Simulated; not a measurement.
Single-point calculation of CuO (part 1 of 2)

- system: CuO (4 atoms in the cell)
- method: DFT PBE+U, scalar-relativistic, plane waves, PAW, Ueff = 7 eV on Cu atom 1 d; Ueff = 7 eV on Cu atom 2 d, spin-polarised

The structure derives from an entry of the Crystallography Open Database. It belongs to a series of runs on one base structure; here: natural orbitals of the symmetric run, filled by rank. Figures and captions count atoms from 1; the log counts them from 0 in places.

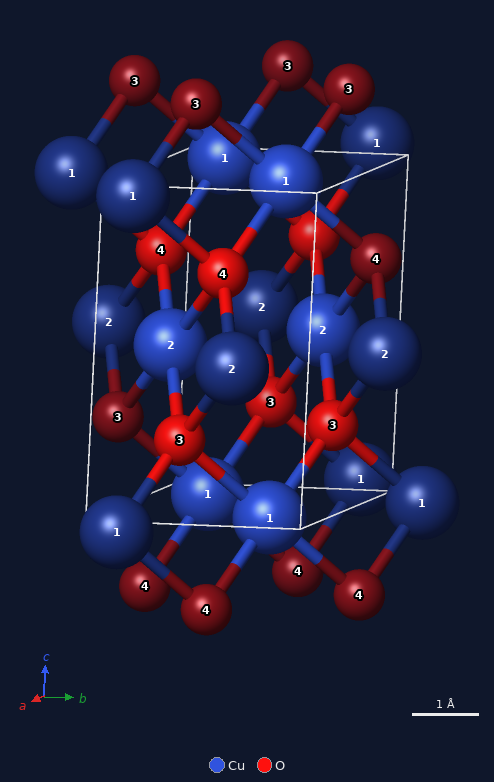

Fig. 1: The structure as given in the input (ball-and-stick view of the cell 2 times as large as that of the calculation, set on its symmetry axes, seen slightly off an axis; neighbours outside the cell are drawn fainter; atoms are numbered from 1 in the order of the input). Near neighbours in the crystal (not all of them lie inside the picture): Cu has 4 O at 1.95 to 1.96 Å; O has 4 Cu at 1.95 to 1.96 Å.

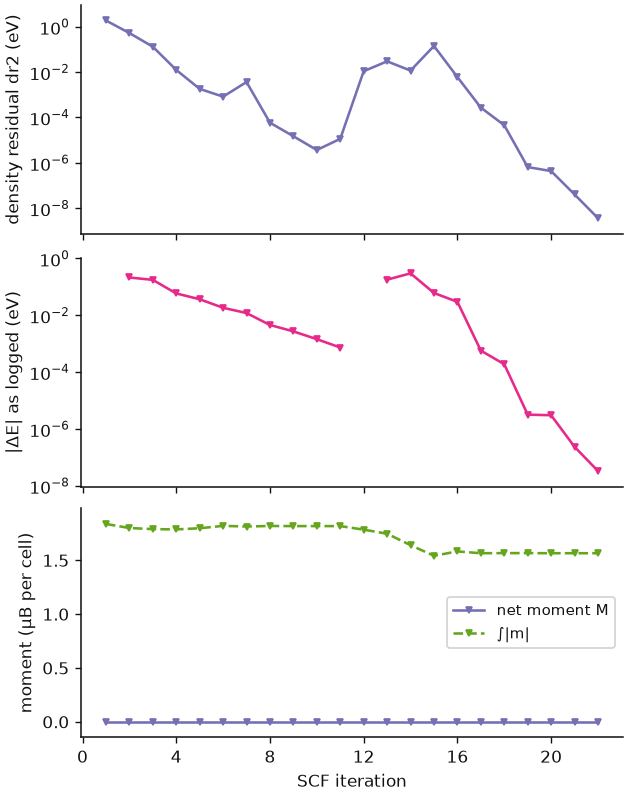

Fig. 2: Convergence of the self-consistent field: density residual dr2, size of the energy change and magnetic moment against the SCF iteration. The residual falls unevenly and jumps up by a factor of two or more 5 times on the way down. The net moment stays at 0.0 μB per cell.

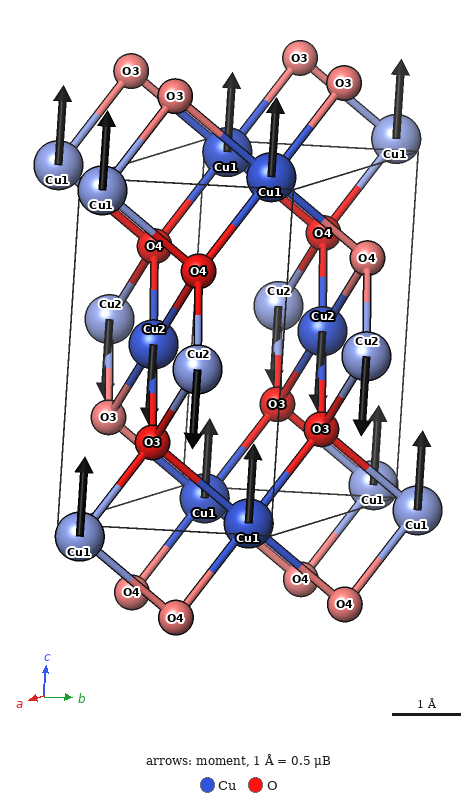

Fig. 3: Magnetic moments of the sites as black arrows (ball-and-stick view of the cell 2 times as large as that of the calculation, set on its symmetry axes, seen slightly off an axis; neighbours outside the cell are drawn fainter; atoms are numbered from 1 in the order of the input); small moments hardly show. The run is collinear, so the axis drawn is arbitrary. Site moments: Cu1 (0.60 μB); Cu2 (−0.60 μB). They are counted near the atoms and needn't add up to the moment of the cell.

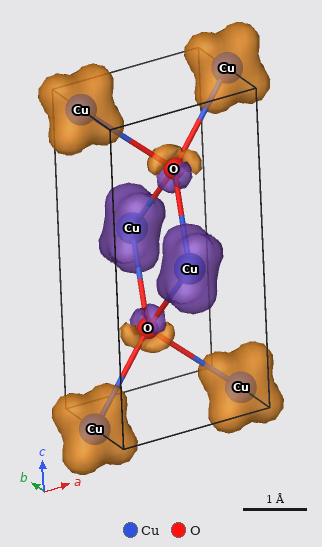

Fig. 4: Isosurfaces of the spin density at +0.15 (orange) and −0.15 e/Å³ (purple), seen slightly off an axis. Sticks mark near contacts. The outline is the cell set on symmetry axes of the magnetic structure. The cell of the calculation (4 atoms) carries 0.0 μB net. The plotted fields are those of the smooth pseudo-waves, so they aren't physical inside the PAW spheres.

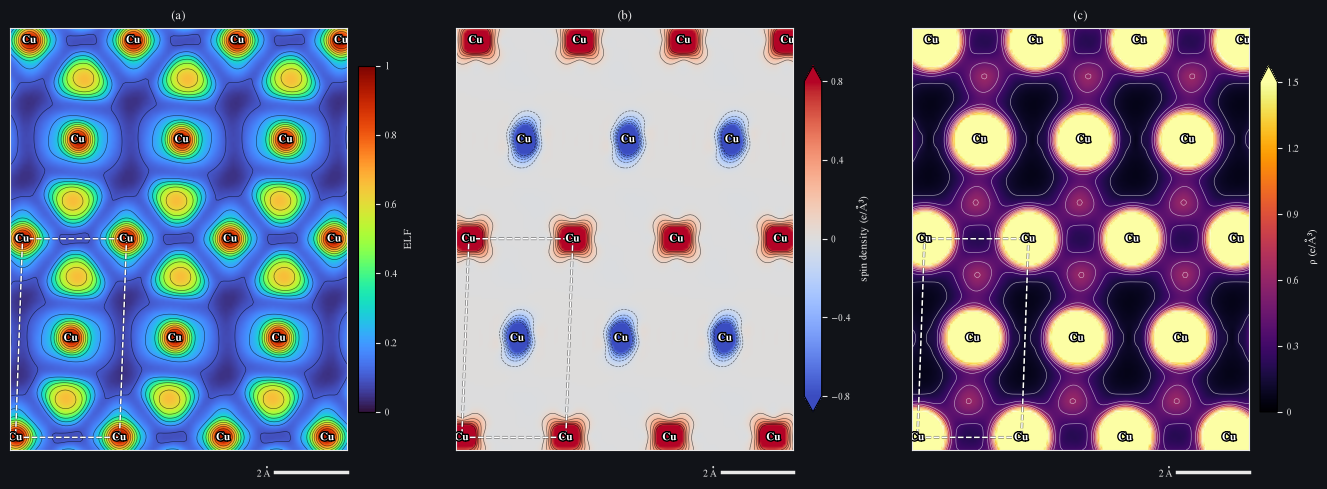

Fig. 5: (a) electron localisation function; (b) spin density; (c) valence electron density on the (011) plane of the conventional cell of the magnetic structure. Atoms in the plane: Cu. Away from the nuclei the density in this plane falls to 0.07 e/Å³ at its lowest. The strong features right at Cu lie inside the PAW spheres (semicore, d or f shells) and say nothing about bonding. The cell of the calculation (4 atoms) carries 0.0 μB net.

These pictures come from the run below.

The input:
```yaml
crystal:
  lattice:
    - [2.34184962, -1.71129972, 0.0]
    - [2.34184962, 1.71129972, 0.0]
    - [-0.85002986, 0.0, 5.05786919]
  atoms:
    - { symbol: Cu, position: [0.0, 0.5, 0.0], spin: 1.0 }
    - { symbol: Cu, position: [0.5, 0.0, 0.5], spin: -1.0 }
    - { symbol: O, position: [0.5816, 0.4184, 0.25] }
    - { symbol: O, position: [0.4184, 0.5816, 0.75] }
basis:
  ecutwfc: 420
  ecutrho_ratio: 4
kpoints:
  mp_grid: { grid: [7, 7, 4] }
hamiltonian:
  xc: pbe
  hubbard:
    sites:
      - { site: 0, l: d, u_eff: 7.0, starting_ns: [{ spin: up, occupation_matrix: s0up }, { spin: down, occupation_matrix: s0down }] }
      - { site: 1, l: d, u_eff: 7.0, starting_ns: [{ spin: up, occupation_matrix: s1up }, { spin: down, occupation_matrix: s1down }] }
    occupation_matrices:
      s0up:
        matrix:
          - [0.97, 0.0, 0.0, 0.0, 0.0]
          - [0.0, 0.97, 0.0, 0.0, 0.0]
          - [0.0, 0.0, 0.97, 0.0, 0.0]
          - [0.0, 0.0, 0.0, 0.97, 0.0]
          - [0.0, 0.0, 0.0, 0.0, 0.97]
      s0down:
        matrix:
          - [0.96995, 0.00518, -0.00378, 0.00167, 0.00061]
          - [0.00518, 0.39454, 0.42013, -0.18566, -0.06731]
          - [-0.00378, 0.42013, 0.66327, 0.13554, 0.04914]
          - [0.00167, -0.18566, 0.13554, 0.9101, -0.02172]
          - [0.00061, -0.06731, 0.04914, -0.02172, 0.96213]
      s1up:
        matrix:
          - [0.96995, 0.00518, 0.00378, 0.00167, -0.00061]
          - [0.00518, 0.39454, -0.42013, -0.18566, 0.06731]
          - [0.00378, -0.42013, 0.66327, -0.13554, 0.04914]
          - [0.00167, -0.18566, -0.13554, 0.9101, 0.02172]
          - [-0.00061, 0.06731, 0.04914, 0.02172, 0.96213]
      s1down:
        matrix:
          - [0.97, 0.0, 0.0, 0.0, 0.0]
          - [0.0, 0.97, 0.0, 0.0, 0.0]
          - [0.0, 0.0, 0.97, 0.0, 0.0]
          - [0.0, 0.0, 0.0, 0.97, 0.0]
          - [0.0, 0.0, 0.0, 0.0, 0.97]
    ns_hold: { iters: 10 }
scf:
  occupations: { method: gaussian, width: 0.05 }
  lower_state_search: "off"
  max_iter: 150
output:
  forces: true
  stress: true
  eigenvalues: true
  populations: true
  hubbard: { sites: [{ site: 0, l: d }, { site: 1, l: d }] }
  write_density: true
  write_potential: true
  elf: true
  volumetric_format: npy
magnetization:
  spin_polarized: true
```

Launch command:
```bash
dft run input.yaml --threads 2 --pin off --max-ram 3072MiB --backend cpu --events-out ev --progress --plain --runs-dir out
```

Output:
```
Cu: projections on atomic orbitals take those of the free atom [Ne] 3s2 3p6 3d10 4s1, of charge +0.00 (hamiltonian.pseudopotentials.projection_atoms); the dataset's partial waves leave at most 2.0e-6 of an orbital's norm unspanned inside its sphere
O: projections on atomic orbitals take those of the free atom [He] 2s2 2p4, of charge +0.00 (hamiltonian.pseudopotentials.projection_atoms); the dataset's partial waves leave at most 1.9e-8 of an orbital's norm unspanned inside its sphere
Engine: dft, aarch64-unknown-linux-gnu
Pseudopotentials: kind: paw
Pseudopotential: Cu, paw, valence charge 19, recommended cutoff 420 eV (normal), Cu.paw
Pseudopotential: O, paw, valence charge 6, recommended cutoff 420 eV (normal), O.paw
Functional definition: PBE
  parameter kappa = 0.804
  parameter beta = 0.06672455060314922
  exchange = pbe_x(kappa = kappa, mu = beta*pi^2/3)
  correlation = pbe_c(beta = beta)
Crystal: 4 atoms, lattice volume = 40.540 Å³
Basis set: ecut = 420 eV, 787 PW (Γ), exchange–correlation on 40×40×72 points (8 copies of the dense FFT grid, shifted against one another)
Bands: 32, of which v1, the nominal top of the filled ones, is band 25 counted from 1 (24 counted from 0)
Symmetry: 2 space group operations
Space group: P-1 (ITA 2), of the structure as read, at distance tolerance 3.4e-5 Å
Magnetic group: BNS 15.89 (UNI 96), of the structure as read, at distance tolerance 3.4e-5 Å
k-points: 99 of 196
Non-local potential: Cu, projectors of the file, l = 0: 3, l = 1: 2, l = 2: 3, l = 3: 1
Non-local potential: O, projectors of the file, l = 0: 2, l = 1: 2, l = 2: 1
PAW form: soft (Blöchl's): semilocal exchange-correlation on the pseudo side does not see the compensation charge
PAW one-centre angular grid: Cu, 590 points (default); XC on 64 Gauss nodes
PAW one-centre angular grid: O, 110 points (default); XC on 64 Gauss nodes
Initial density: superposition of atomic densities (chi_scale 0.1, normalization cell, long waves kept (reshape's long-wave potential 0.00 eV rms))
Starting moments: Σ|m| = 2 μB on 2 of 4 sites
Starting magnetic order: altermagnet, d-wave, bulk spin-momentum locking; spin-degenerate plane through Γ normal to [1 -1 0] of the run's lattice
Initial wavefunctions: pseudopotential atomic-orbital guess
Functional: x = pbe(κ = 0.804, μ = 0.2195149727645171), c = pbe(β = 0.06672455060314922)
```

The run behind this (4 atoms in its input) took 18 s on 2 threads of Arm Neoverse V2, with a peak memory of 0.52 GiB. The host was shared with other jobs. The program was a development build.
